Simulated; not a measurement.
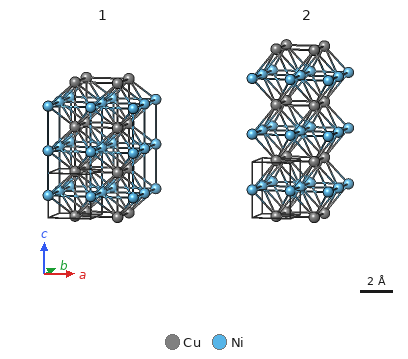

Two geometries of a crystal of CuNi (a generated structure, set up in P4/mmm), drawn at one scale. One is the start of a relaxation, the other its converged end. Style: ball-and-stick. Shown: the cell of the calculation, repeated 2 × 2 × 3 with one cell outlined, slightly off an axis.

Computed with an electronic-structure code, DFT PBE, scalar-relativistic, plane waves, PAW. Settings: plane-wave cutoff 420 eV; k-point mesh 20 × 20 × 20; occupations fermi dirac; smearing width 0.15 eV; no spin polarisation; cell and atoms relaxed; force threshold 0.001 eV/Å; at most 60 steps.

Question: Which one is relaxed?

Answer: Structure 2 is the relaxed one. Over 20 accepted moves (24 points after the start) the energy falls by 36.2 meV per atom. All forces vanish by symmetry, so only the cell relaxes. Pressure: 0.53 GPa at the start and 0.00 GPa at the end. The line search rejected the trial step at point 11 of the run. At 3 points the geometry stayed and the basis and grid were re-selected for the new cell (energy shift of 8.0 meV per atom at most each time). The atoms keep their places relative to the cell (all moves are under 0.005 Å). The volume changes by −0.1 %, with a = b 2.816 → 2.519 Å (−10.5 %), c 2.874 → 3.588 Å (+24.8 %). Among the contacts that change: Ni–Ni 2.874 → 3.588 Å, Cu–Cu 2.874 → 3.588 Å, Cu–Cu 2.816 → 2.519 Å, Ni–Ni 2.816 → 2.519 Å. The space group stays P4/mmm (No. 123).

Run time: the PBE cell relaxation behind this (2 atoms in its input) took 8.9 min (wall time) on one thread of Intel Xeon at 2.7 GHz, with a peak memory of 0.65 GiB. Command: `dft run input.yaml --threads 1 --pin off --max-ram 2560MiB --backend cpu --events-out ev --progress --plain --runs-dir out`. The host was shared, and the program was a development build.
